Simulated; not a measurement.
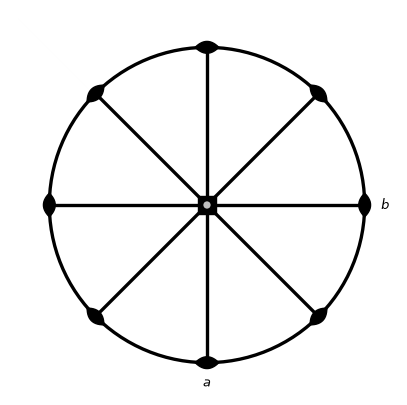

Stereographic projection: heavy lines are mirror planes (a heavy rim: a mirror in the plane of the page); lens, triangle, square and hexagon are 2-, 3-, 4- and 6-fold axes, a lens in an open square is −4, a triangle in an open hexagon −6; thin dashed diameters join the ends of axes that lie in the page; a small open circle marks inversion. The c axis points at the viewer. Computed from the symmetry operations of a computed or model structure of composition Ca.

Q: Identify the point group and its elements.

A: 4/mmm (D4h), order 16, tetragonal system: one fourfold axis, four twofold axes, five mirror planes, an inversion centre.

Q: Which physical properties does it allow?

A: It is centrosymmetric, so neither piezoelectric nor pyroelectric; it is not chiral.

Time and hardware: the PBE cell relaxation behind this (8 atoms in its input) needed 70 s of wall time on one thread (processor not recorded). The program was a development build.
